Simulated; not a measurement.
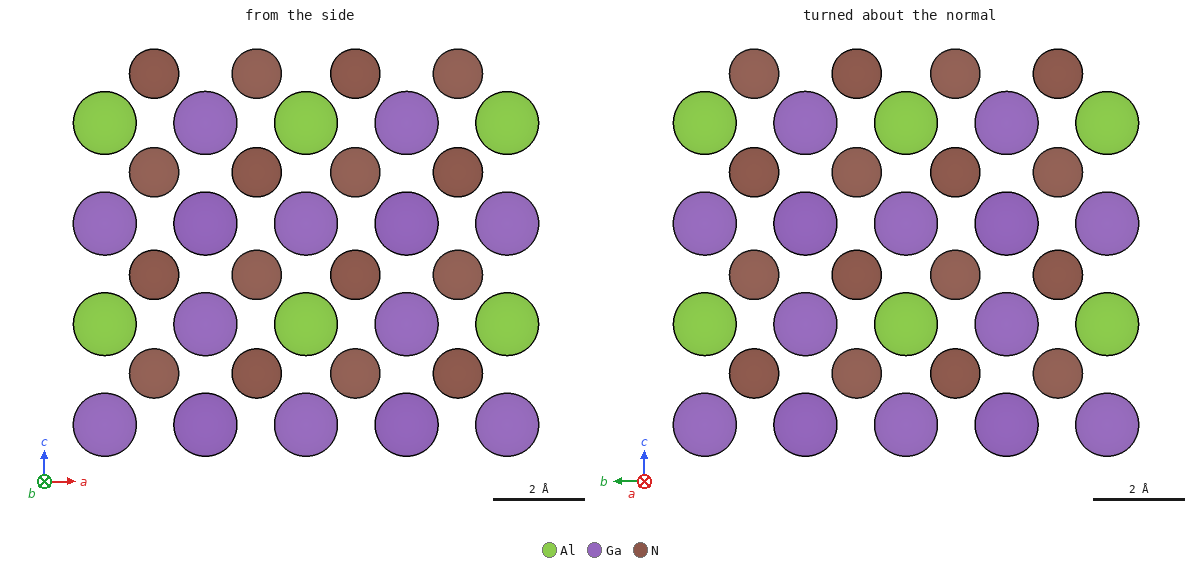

A spheres-only picture of a periodic slab, seen from the side and turned about the normal. The surface normal points up in side views; the vacuum is left out. 2×2 cells are drawn in the plane, with atoms at the edges repeated.

The cell holds 2 Al, 6 Ga, 8 N.

Question: Give the termination of both faces.

Answer: The top face ends in N, the bottom face in Ga. The faces differ, so the slab can carry a dipole.

Question: What is the slab's thickness, atom centre to atom centre?

Answer: About 8 Å from the lowest to the highest atom.

Question: What layers make up the slab, from top to bottom?

Answer: Eight planes: N / AlGa / N / Ga / N / AlGa / N / Ga.

Provenance: a structure listed in the Materials Project. The crystal was then opened or pressed together across a cut. It went into a calculation with the program.

At this level of theory the run's own cell isn't at rest (forces up to 2.2 eV/Å), so its distances can differ from those at equilibrium, the more so the softer the solid.

Time and hardware: the PBEsol single point behind this (16 atoms in its input) took 48 s of wall time on 2 threads of Arm Neoverse V1, with a peak memory of 0.79 GiB. The host was shared, so the time is rough. The program was a development build.
